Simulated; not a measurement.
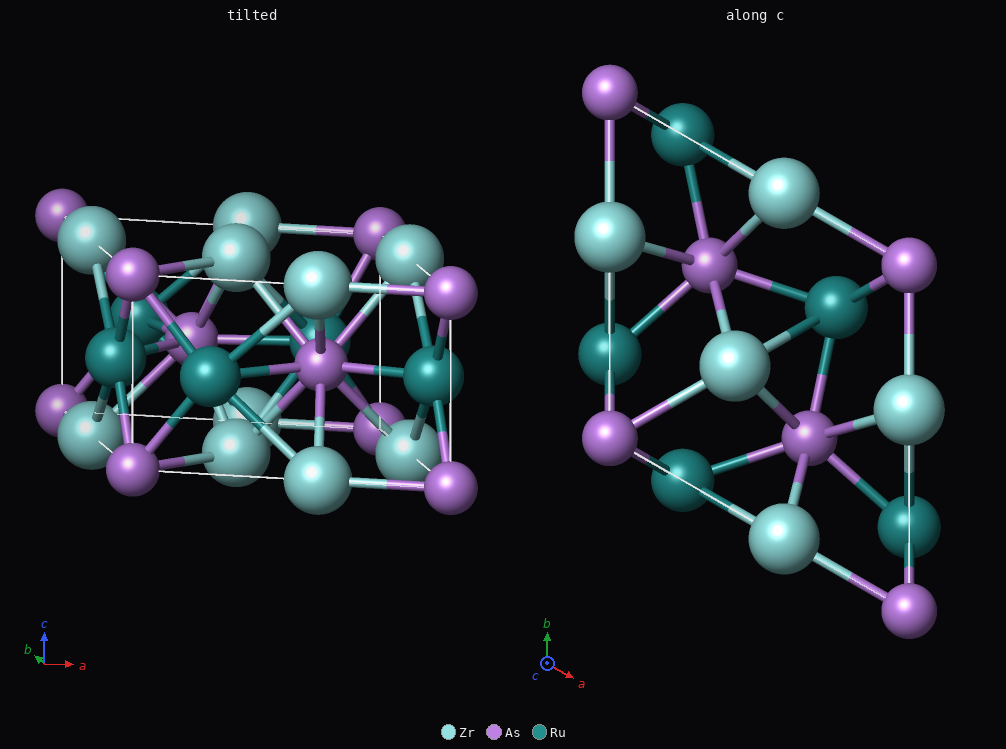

Crystal structure, ball-and-stick style, seen slightly off an axis and along the c axis. The parallelepiped is the conventional unit cell. Cell: a = 6.55 Å, b = 6.55 Å, c = 3.89 Å, α = 90.00°, β = 90.00°, γ = 120.00°.

Its origin is a structure listed in the Materials Project. Earlier steps of the study, as a rule a relaxation of our own, may have changed the cell and positions, so they can lie some per cent off the listed ones. The program was used for an electronic-structure calculation on it.

What is this?

The structure is one of ZrAsRu. It belongs to space group P-62m (No. 189) and has a primitive hexagonal lattice. In the cell are 3 Zr, 3 As, 3 Ru, which makes 3 formula units.

Setup: unnamed code, DFT PBEsol, scalar-relativistic, plane waves, PAW; wavefunction cutoff 420 eV, k-points on a 6×6×10 grid, Gaussian smearing of 0.1 eV, no spin polarisation.

Predict the gap.

No gap: in this calculation bands cross the Fermi level.

State the Bader charges by element.

Zr +1.46 e; As -1.08 to -0.49 e; Ru -0.58 e.

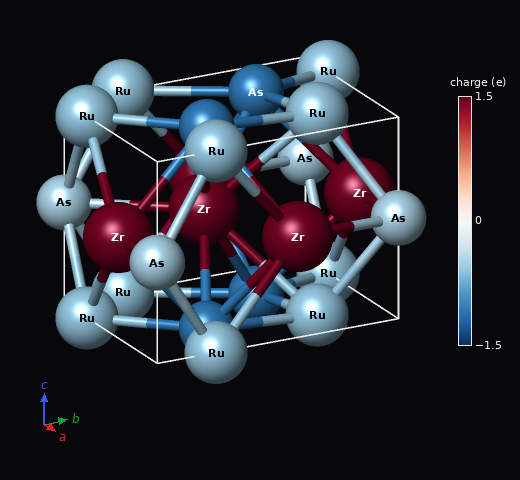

The atoms coloured by those charges. The run's cell of 9 atoms is drawn, so axes and origin can differ from the first picture.

Do the forces and the stress vanish for this geometry?

Yes. All forces vanish to within 0.01 eV/Å. The pressure is 0.0 GPa, close to zero.

Timing: a run of the PBEsol single point behind this (9 atoms in its input) needed 3.3 min (wall time) on 2 threads of Arm Neoverse V2, with a peak memory of 1.2 GiB. Launch command: `dft run input.yaml --threads 2 --pin off --max-ram 5120MiB --backend cpu --events-out ev --progress --plain --runs-dir out`. The host was shared, so the time is rough. The program was a development build.
